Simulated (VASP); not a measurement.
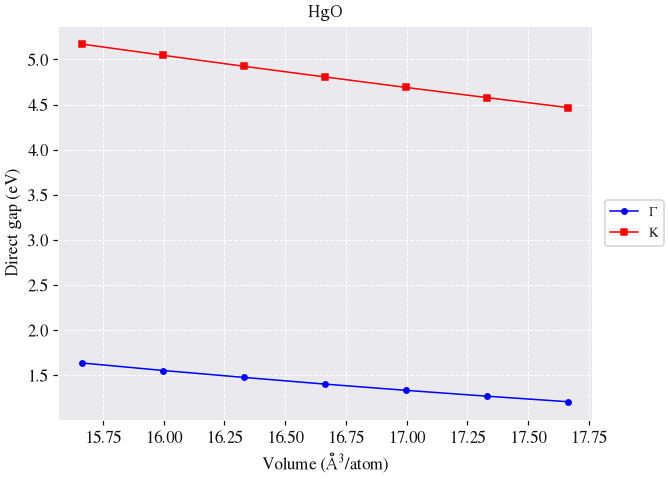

Direct gap at each named k point.

System: HgO, space group P3_121, 6 atoms in the cell. The cell is scaled at fixed shape and fractional positions. At 16.67 Å³/atom, a = 3.615 Å, c = 8.835 Å (hexagonal axes). VASP 6.6.1; PBE, VASP PAW PBE potentials, release 64 (Hg, O), no spin polarisation, no spin-orbit coupling, 9×9×3 k mesh, 520 eV cutoff.

### How does each gap move from 15.67 Å³/atom to 17.67 Å³/atom?

Γ falls by 0.43 eV and K falls by 0.70 eV.

### What are the deformation potentials dE/d ln V?

Straight lines against ln V have slopes of −3.6 eV at Γ and −5.9 eV at K.

The values:
```csv
volume,Γ (eV),K (eV),pressure (GPa)
15.67 Å³/atom,1.64,5.17,11.9
16.00 Å³/atom,1.55,5.05,8.9
16.33 Å³/atom,1.48,4.92,6.3
16.67 Å³/atom,1.40,4.81,4.0
17.00 Å³/atom,1.33,4.69,2.0
17.33 Å³/atom,1.27,4.58,0.1
17.67 Å³/atom,1.21,4.47,−1.5
```

The smallest gap over all k points computed is 1.45, 1.38, 1.32, 1.26, 1.20, 1.15 and 1.10 eV in turn; it lies up to 0.18 eV under the lowest value plotted. Spin-orbit coupling is left out, which matters for Hg. LDA, GGA and most meta-GGA functionals understate gaps. The cell comes from a database of computed structures, and whether it is the stable form of this composition wasn't checked. A mesh with an odd division misses points of the zone boundary, where a smaller gap can lie.

Wall-clock times with 6 atoms in the input: PBE single point, 72 s; PBE equation of state (6 runs), 64 to 76 s each. They ran on one MPI rank of Intel Xeon Platinum 8559C (Emerald Rapids). Launch command: `mpirun -np 1 vasp_std > vasp.out`. The times give a sense of scale, and aren't a controlled comparison. The hosts were shared with other jobs.
